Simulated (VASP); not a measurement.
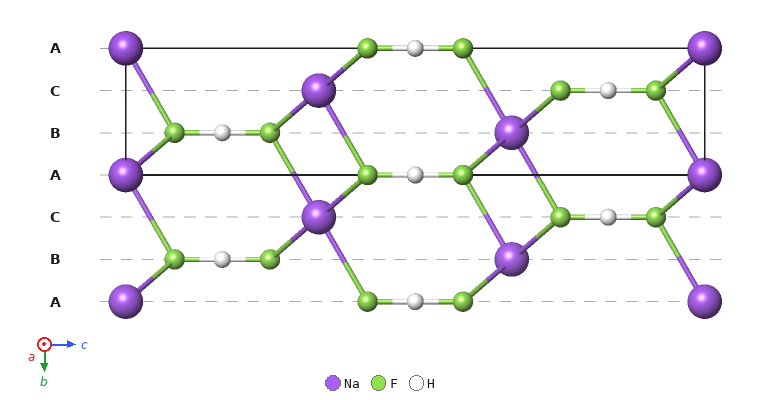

Projection along an edge of the hexagonal mesh, stacking direction c to the right. The dashed lines mark the three columns A (0, 0), B (1/3, 2/3) and C (2/3, 1/3). The sequence starts with the first layer at or above the cell's origin.

NaHF2. Coordinates: an entry of the Crystallography Open Database, as set up for an electronic-structure calculation.

**Give the sequence of layers in one repeat, with element and column.**

Na(A) – F(B) – H(B) – F(B) – Na(C) – F(A) – H(A) – F(A) – Na(B) – F(C) – H(C) – F(C) (twelve layers in 13.75 Å).

**How are the F layers alone stacked?**

F layers alone: BBAACC, a sequence in which some neighbouring layers lie directly above each other.

**Which positions between or in the F layers do the other atoms fill?**

H: three linear sites; Na: three octahedral sites, counted in one hexagonal cell.

Heights of the layers:

```json
{"layer": "1", "atoms (column)": "Na(A)", "height (Å)": "0.00", "to next (Å)": "1.16"}
{"layer": "2", "atoms (column)": "F(B)", "height (Å)": "1.16", "to next (Å)": "1.13"}
{"layer": "3", "atoms (column)": "H(B)", "height (Å)": "2.29", "to next (Å)": "1.13"}
{"layer": "4", "atoms (column)": "F(B)", "height (Å)": "3.42", "to next (Å)": "1.16"}
{"layer": "5", "atoms (column)": "Na(C)", "height (Å)": "4.58", "to next (Å)": "1.16"}
{"layer": "6", "atoms (column)": "F(A)", "height (Å)": "5.74", "to next (Å)": "1.13"}
{"layer": "7", "atoms (column)": "H(A)", "height (Å)": "6.87", "to next (Å)": "1.13"}
{"layer": "8", "atoms (column)": "F(A)", "height (Å)": "8.01", "to next (Å)": "1.16"}
{"layer": "9", "atoms (column)": "Na(B)", "height (Å)": "9.17", "to next (Å)": "1.16"}
{"layer": "10", "atoms (column)": "F(C)", "height (Å)": "10.33", "to next (Å)": "1.13"}
{"layer": "11", "atoms (column)": "H(C)", "height (Å)": "11.46", "to next (Å)": "1.13"}
{"layer": "12", "atoms (column)": "F(C)", "height (Å)": "12.59", "to next (Å)": "1.16"}
```

Time and hardware: the PBE single point behind this (4 atoms in its input) took 1.9 min (wall time) on one MPI rank of Intel Xeon Platinum 8488C (Sapphire Rapids). The command was `mpirun -np 1 vasp_std > vasp.out`. The host was shared, so the time is rough.
